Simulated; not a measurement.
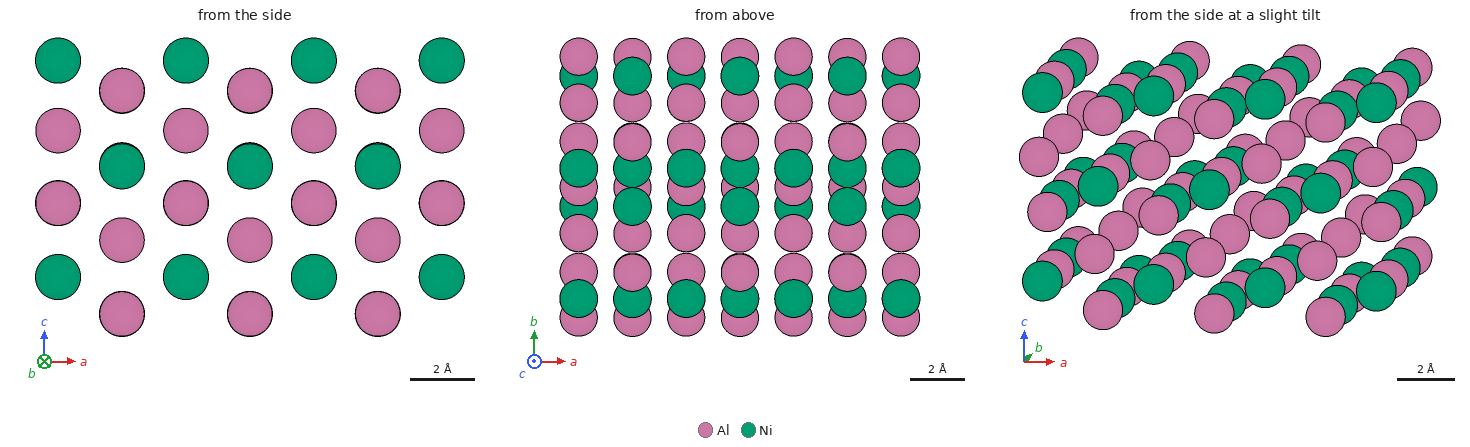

A spheres-only picture of a periodic slab, seen from the side, from above and from the side at a slight tilt. The surface normal points up in side views; the vacuum is left out. 3×2 cells are drawn in the plane, with atoms at the edges repeated.

The cell holds 8 Al, 6 Ni. The slab was cut from bulk Al3Ni2 (P-3m1).

Question: Name the terminations.

Answer: The top face ends in Al and Ni, the bottom face in Al and Ni. The two faces are alike.

Question: Estimate the thickness.

Answer: About 8 Å from the lowest to the highest atom.

Question: State the number of planes and their content from above.

Answer: Eight planes: AlNi / AlNi / Al / AlNi / AlNi / Al / AlNi / AlNi.

Question: Name the surface by its Miller indices.

Answer: (1 0 0).

Its origin is a structure based on an entry of the Materials Project, from which, or from its relaxed cell, a slab was cut. The atoms were relaxed in a fixed cell with DFT PBEsol, scalar-relativistic, plane waves, PAW, but for seven held in place.

Some atoms or directions were held in place while the rest relaxed, and force components of up to 1.0 eV/Å remain.

Timing: a run of the PBEsol relaxation behind this (14 atoms in its input) needed 4.9 min on 2 threads of Intel Xeon at 2.5 GHz (Skylake/Cascade Lake), with a peak memory of 1.1 GiB. The command was `dft run input.yaml --threads 2 --pin off --max-ram 5120MiB --backend cpu --events-out ev --progress --plain --runs-dir out`. The host was shared with other jobs. The program was a development build.
